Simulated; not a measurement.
## Energy of Al along a shift of atoms along one path

System: Al (P-3m1, 2 atoms in the cell).
Method: DFT PBEsol, scalar-relativistic, plane waves, PAW, no spin polarisation.

The 5 runs differ only in the geometry, by a shift of atoms along one path in a fixed cell. The shift s is measured from run 3: Al1 moves along the Cartesian direction (0.71, 0.71, 0.00). The structure derives from a Materials Project entry.

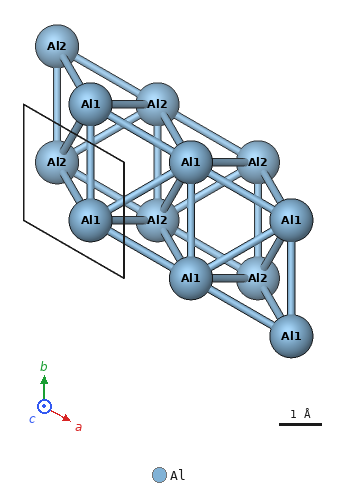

Figure 1. The structure of run 3 (ball-and-stick view of the cell of the calculation, repeated 3 × 2 × 1, along the c axis; atoms are numbered from 1 in the order of the input). An atom can appear more than once, as a periodic image.

## Input of run 3
```yaml
crystal:
  lattice:
    - [2.8124553515, 0.0, 0.0]
    - [-1.4062276757, 2.4356577814, 0.0]
    - [0.0, 0.0, 4.86685]
  atoms:
    - { symbol: Al, position: [0.6666666667, 0.3333333333, 0.7191792432] }
    - { symbol: Al, position: [0.3333333333, 0.6666666667, 0.25] }
basis:
  ecutwfc: 420
kpoints:
  mp_grid: { grid: [18, 18, 10] }
hamiltonian:
  xc: pbesol
scf:
  occupations: { method: gaussian, width: 0.15 }
output:
  forces: true
  stress: true
  eigenvalues: true
```

Command:
```bash
dft run input.yaml --threads 1 --pin off --max-ram 2560MiB --backend cpu --events-out ev --progress --plain --runs-dir out
```

Lattice vectors (Å) and fractional positions of run 3:
```
   2.812455    0.000000    0.000000
  -1.406228    2.435658    0.000000
   0.000000    0.000000    4.866850
Al  0.666667  0.333333  0.719179
Al  0.333333  0.666667  0.250000
```

Run 2 differs from it as follows:
```diff
-    - { symbol: Al, position: [0.6666666667, 0.3333333333, 0.7191792432] }
+    - { symbol: Al, position: [0.6071801185, 0.2897861577, 0.7191792432] }
```

## Results, with one run withheld

| run | shift s of Al1 (Å) | free energy per atom, from the lowest run given (meV) | pressure (GPa) | force along the path (eV/Å) |
| --- | --- | --- | --- | --- |
| 1 | −0.3000 | 15.84 | −0.09 | 0.184 |
| 2 | −0.1500 | ? | ? | ? |
| 3 | 0.0000 | 0.00 | −0.59 | 0.000 |
| 4 | 0.1500 | 5.28 | −0.42 | −0.145 |
| 5 | 0.3000 | 22.30 | 0.12 | −0.310 |

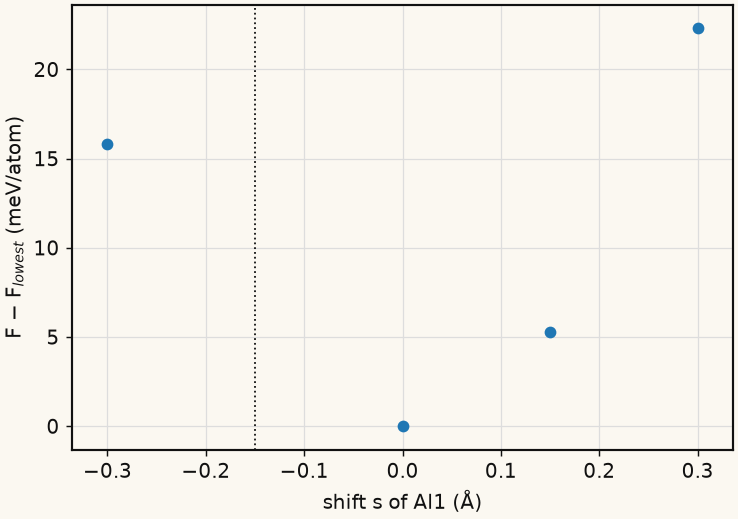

Figure 2. Free energy per atom of the runs given; the dotted line marks run 2.

Fit the runs given and predict run 2.

A quadratic polynomial in the coordinate, fitted to the 4 runs given, misses them by at most 0.64 meV per atom. With x = s − 0.0375, it reads F = 0.20685 + 26.458 x + 216.34 x² (meV per atom). At run 2 it gives 2.85 meV per atom, and the run itself gives 4.46. The slope of the fit gives a force −dF/ds of 0.109 eV/Å along the path (summed over the atoms that move), and the printed forces give 0.113 eV/Å. The fit has its minimum at s = −0.0236 Å.

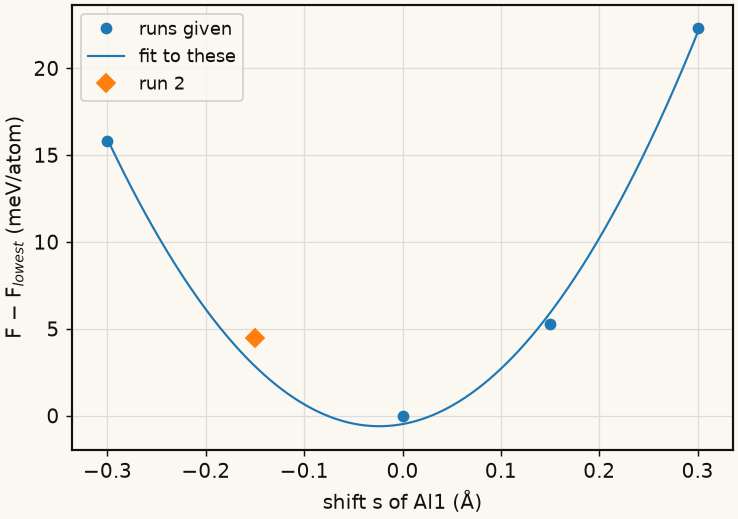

Figure 3. The fit and the withheld run.

## Output, shortened to warnings, some set-up lines, iterations and results (run 2)
```
Basis set: ecut = 420 eV, 665 PW (Γ), exchange–correlation on 40×40×72 points (8 copies of the dense FFT grid, shifted against one another)
Symmetry: 2 space group operations
k-points: 1624 of 3240
Initial density: superposition of atomic densities (neutral atoms: chi_scale 0, normalization atom), corrected by the library's trained network
[...]
SCF iter   1: F=—  HF=-1048.971330 eV  |F-HF|=—  |Δ(HF+E_count)|=         —  Δρ=1.58e-3  dr2=9.08e-4  ethr=1.77e-3  ⟨swp⟩=5.1  Hψ=89973  notcnv=0
SCF iter   2: F=—  HF=-1048.971251 eV  |F-HF|=—  |Δ(HF+E_count)|=   7.84e-5  Δρ=9.49e-4  dr2=3.37e-4  ethr=1.51e-5  ⟨swp⟩=1.3  Hψ=25004  notcnv=0
SCF iter   3: F=—  HF=-1048.971163 eV  |F-HF|=—  |Δ(HF+E_count)|=   8.83e-5  Δρ=5.54e-5  dr2=2.89e-6  ethr=5.61e-6  ⟨swp⟩=1.3  Hψ=12038  notcnv=0
SCF iter   4: F=—  HF=-1048.971178 eV  |F-HF|=—  |Δ(HF+E_count)|=   1.49e-5  Δρ=3.02e-5  dr2=1.00e-6  ethr=4.81e-8  ⟨swp⟩=2.1  Hψ=14468  notcnv=0
SCF iter   5: F=-1048.971177 eV  HF=-1048.971178 eV  |F-HF|=3.70e-8  |Δ(HF+E_count)|=   2.47e-7  Δρ=9.03e-6  dr2=5.57e-8  ethr=1.67e-8  ⟨swp⟩=1.6  Hψ=13066  notcnv=0
SCF iter   6: F=-1048.971178 eV  HF=-1048.971178 eV  |F-HF|=2.81e-9  |Δ(HF+E_count)|=   7.47e-9  Δρ=2.65e-6  dr2=4.55e-9  ethr=9.29e-10  ⟨swp⟩=2.6  Hψ=38737  notcnv=0
SCF 1 converged in 6 iterations: F = -1048.971178 eV  dr2 = 4.55e-9
SCF converged after 6 iterations
Free energy (F): -1048.971178 eV
Harris-Foulkes:  -1048.971178 eV  (|F-HF|=2.81e-9)
Internal energy: -1048.961447 eV  (E = F + TS)
E sigma→0 (E₀):  -1048.966312 eV
Entropy (-TS):   -0.009730 eV (-4.865 meV/atom)
Fermi energy:    7.735231 eV
--- Per-component energies (eV) ---
  E_band       = 20.205922
  E_kinetic    = 45.523801
  E_local      = 18.046338  (includes V_loc(G=0)·N_el)
  E_nonlocal   = 20.942903
  E_hartree    = 0.569782
  E_xc         = -78.731951
  E_vxc        = -58.204066  (∫ρ·V_xc dr)
  E_paw        = -909.426013  (= ΣΔE_a)
  E_vpaw       = -7.242520  (= ΣTr[D̂ρ^β])
  E_aug_tail   = -0.000005  (compensation charges beyond the density's cutoff)
  E_ewald      = -145.924582
  E_core_change = 0.038278  (= ΣΔE_core)
  E_smearing   = -0.009730  (= −TS)
  E_closure    = 0.000000  (closes the sum)
  Σ components = -1048.971178   (vs F -1048.971178, Δ=0.00e0)
--- Forces (eV/Å), atoms counted from 1 ---
  atom   1  Al     0.06786084     0.09125943     0.59471658
  atom   2  Al    -0.06786084    -0.09125943    -0.59471658
  max |Σ_I F_I| component: 0.00e0 eV/Å
--- Stress (GPa, compression-positive) ---
       -0.105166      -0.030061       0.348575
       -0.030061      -0.019255       0.478505
        0.348575       0.478505      -1.225133
  P = ⅓ Tr σ = -0.4499 GPa (-4.499 kbar)
```

Timing: 5 timed runs behind this (PBEsol single point; inputs of 2 atoms) took 3.7 to 18 s of wall time each (median 18 s), on one thread of Intel Xeon at 2.7 GHz. The hosts were shared, so the times are rough. The program was a development build.
